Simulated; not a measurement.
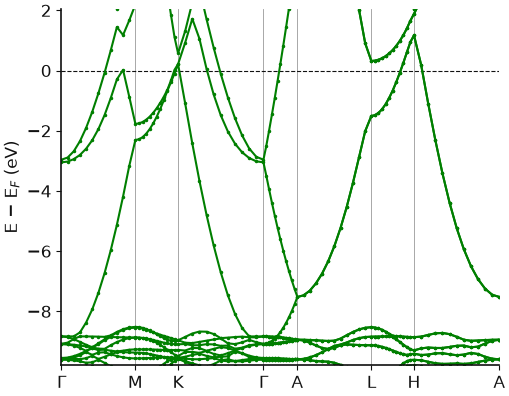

Band structure. Energies are counted from the Fermi level. The path runs straight from each named point to the next.

> Which system does the plot belong to?
A. rocksalt SnSe, space group Fm-3m, 2 atoms in the primitive cell (cubic a = 6.020 Å); PBE0
B. hcp Cd, space group P6_3/mmc (No. 194), 2 atoms in the cell (a = 2.979 Å, c = 5.618 Å (hexagonal axes)); r2SCAN
C. CsCl-type BePd, space group Pm-3m (No. 221), 2 atoms in the cell (cubic a = 2.813 Å); PBEsol

B. A metal: bands cross the Fermi level along this path. A hexagonal (primitive) lattice: the path Γ–M–K–Γ–A–L–H–A runs through the special points of its Brillouin zone.

Level of theory: r2SCAN, all-electron LAPW, no spin polarisation, no spin-orbit coupling, 10×10×5 k mesh, Fermi-Dirac smearing of 0.05 eV.

Bands are joined in order of energy, so crossings between the computed points show as kinks or gaps.

Time and hardware: 3 timed runs behind this (inputs of 2 atoms) needed 1.2 s to 2.1 min of wall time each, on 1 to 2 threads of Arm Neoverse V1 or Arm Neoverse V2. The hosts were shared with other jobs. The program was a development build.
